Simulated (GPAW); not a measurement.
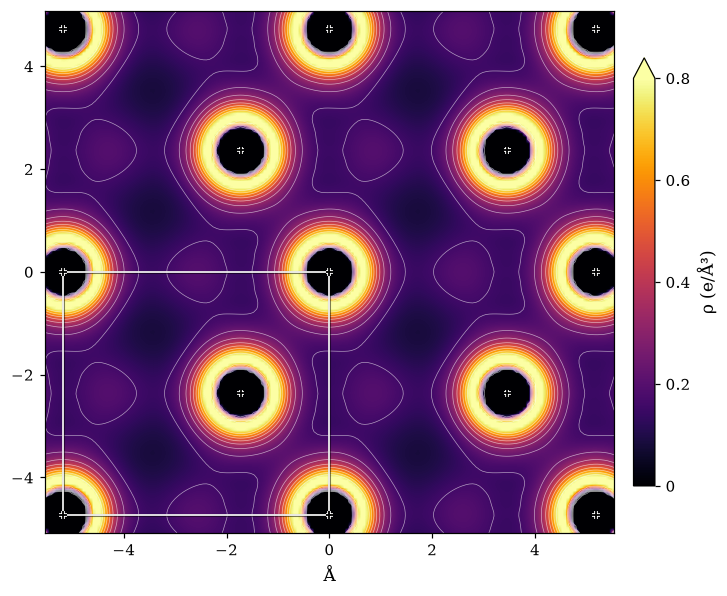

The valence electron density on a plane through atoms (crosses mark nuclei in the plane).

These are results of Kohn-Sham DFT of a periodic cell, PBEsol, PAW data sets made by gpaw-setup for the functional (GPAW 26.7.0), not measurements.

Candidates:
A. CuPt, a = 2.72 Å, b = 2.72 Å, c = 12.73 Å, α = 90.00°, β = 90.00°, γ = 120.00°. Space group R-3m; a cell that goes back to a database of computed crystals (as listed there, or changed since), not necessarily the ambient phase; computed pressure about −3 GPa in this cell.
B. Ge, a = 2.98 Å, b = 5.19 Å, c = 4.73 Å, α = 90.00°, β = 90.00°, γ = 90.00°. Space group Cmcm; a cell that goes back to a database of computed crystals (as listed there, or changed since), not necessarily the ambient phase.
C. TiSi, a = 3.63 Å, b = 4.24 Å, c = 3.80 Å, α = 90.00°, β = 90.00°, γ = 90.00°. Space group Cmmm; a cell that goes back to a database of computed crystals (as listed there, or changed since), not necessarily the ambient phase; computed pressure about −4 GPa in this cell.

Question: Which candidate gave the map?

Answer: Candidate B: Ge on the (100) plane of the conventional cell, which holds Ge. Ge–Ge (2.93 Å): ρ at the midpoint is about 0.21 e/Å³.

Time and hardware: 3 timed runs behind this (PBEsol single point; inputs of 2 atoms) took 21 s to 3.4 min of wall time each, on one thread of Arm Neoverse V1 or Intel Xeon 6975P-C (Granite Rapids). The hosts were shared with other jobs.
